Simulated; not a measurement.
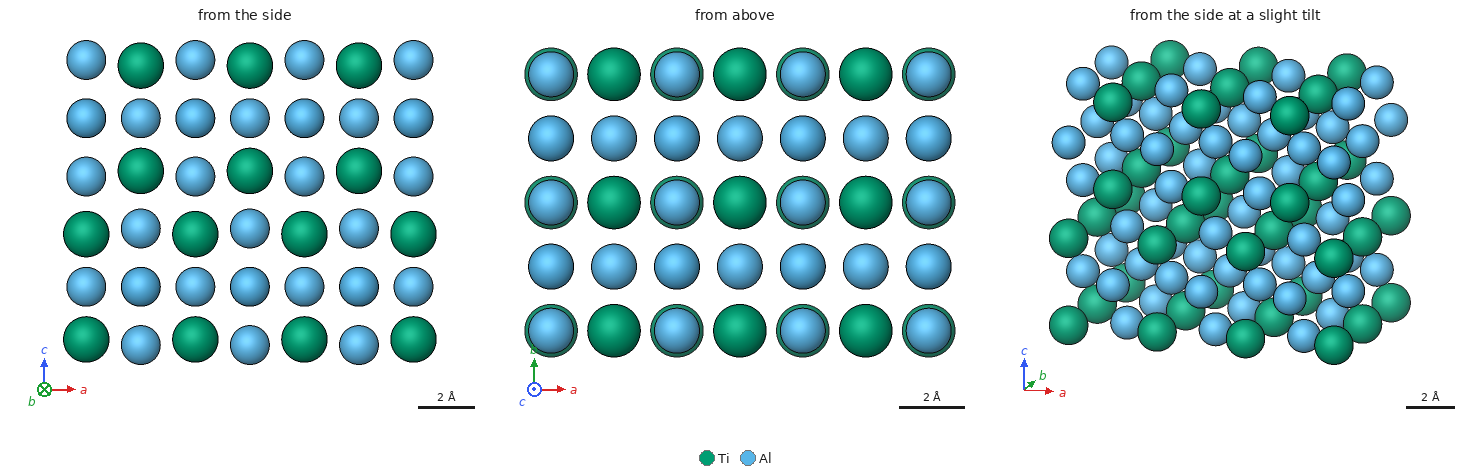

A spheres-only picture of a periodic slab, seen from the side, from above and from the side at a slight tilt. The surface normal points up in side views; the vacuum is left out. 3×2 cells are drawn in the plane, with atoms at the edges repeated.

The cell holds 4 Ti, 8 Al.

> With which atoms do the two faces end?

The top face ends in Al and Ti, the bottom face in Al and Ti. The two faces are alike.

> What is the slab's thickness, atom centre to atom centre?

About 10 Å from the lowest to the highest atom.

> Go down through the slab and list the planes.

Six planes: TiAl / Al / TiAl / TiAl / Al / TiAl.

The starting point was a structure as deposited in the Crystallography Open Database. The crystal was then opened or pressed together across a cut. An electronic-structure calculation with the program was run on it.

Run time: the PBEsol single point behind this (12 atoms in its input) took 81 s of wall time on 2 threads of Arm Neoverse V2, with a peak memory of 1.5 GiB. The host was shared, and the program was a development build.
